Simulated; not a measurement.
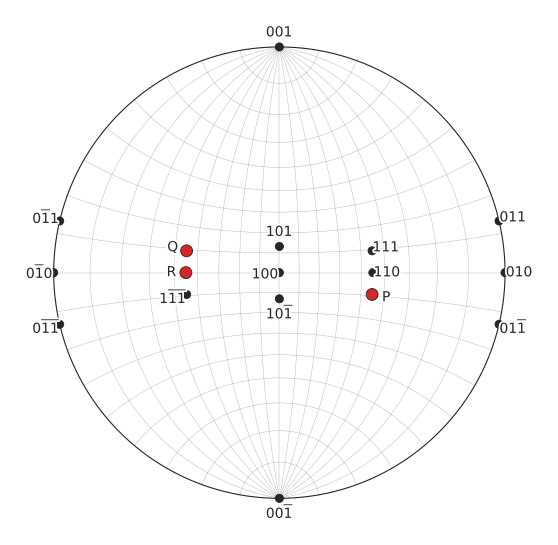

Stereographic projection of plane normals (upper hemisphere) centred on (1 0 0). Crystal: Al2Ga4Pt3, coordinates from a relaxation with DFT PBE, scalar-relativistic, plane waves, PAW. The drawing is computed from the coordinates (standard cell, symmetry found to 0.002 Å).

a = 4.231 Å, b = 4.231 Å, c = 17.987 Å, α = 90.00°, β = 90.00°, γ = 90.00°.

Index the poles marked P, Q, R.

Answer. P is (1 1 −1), 45.8° from the centre; Q is (1 −1 1), 45.8° from the centre; R is (1 −1 0), 45.0° from the centre.

What is the angle between the normals of (1 −1 0) and (0 1 1), and what are their d_hkl = 1/|g|?

Answer. 133.5°; d = 2.992 Å and 4.119 Å.

The PBE cell relaxation behind this (18 atoms in its input) took 4.1 min on 2 threads of Arm Neoverse V2, with a peak memory of 1.4 GiB. The host was shared, so the time is rough. The program was a development build.
